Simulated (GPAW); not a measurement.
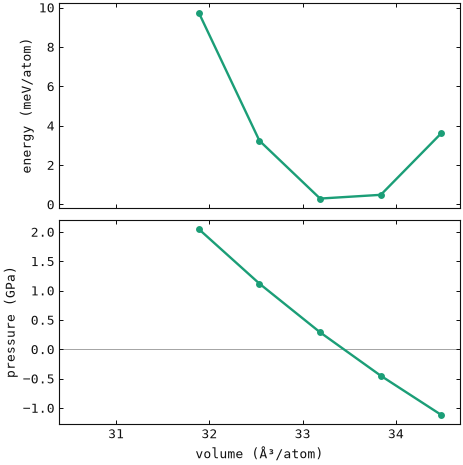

The picture above shows the energy and pressure against volume for Ba₃PbO, space group Pm-3m (No. 221).

Starting cell:
```yaml
crystal:
  lattice:
    - [5.45900, 0.00000, 0.00000]
    - [0.00000, 5.45900, 0.00000]
    - [0.00000, 0.00000, 5.45900]
  atoms:
    - { symbol: Pb, position: [0.00000, 0.00000, 0.00000] }
    - { symbol: Ba, position: [0.50000, 0.50000, 0.00000] }
    - { symbol: Ba, position: [0.50000, 0.00000, 0.50000] }
    - { symbol: Ba, position: [0.00000, 0.50000, 0.50000] }
    - { symbol: O, position: [0.50000, 0.50000, 0.50000] }
```

Computed with GPAW 26.7.0: PAW DFT in plane waves, on a grid or in atomic orbitals, no spin polarisation; energies at scaled volumes of the given cell, shape and fractions fixed, counted from the fit's minimum, third-order Birch-Murnaghan fit. Level: r2SCAN.

k mesh 4×4×4; occupations Fermi–Dirac; smearing width 0.05 eV; potentials GPAW PAW data sets (gpaw data 1.2.1); wave cutoff 800 eV; program settings basis pw.

The points at volume 30.58 Å³/atom and 31.23 Å³/atom are left out of the plot. What values does the calculation give there?

```json
{"volume (Å³/atom)": "30.58", "energy (meV/atom)": "35.04", "pressure (GPa)": "4.24"}
{"volume (Å³/atom)": "31.23", "energy (meV/atom)": "20.25", "pressure (GPa)": "3.09"}
```

Caveats: the fit and the printed pressures may not fully agree, or the minimum may lie near the end of the range; spin-orbit coupling left out, heavy elements.

The r2SCAN equation of state behind this (5 atoms in its input) needed 20 min on one thread of Arm Neoverse V2. The host was shared, so the time is rough.
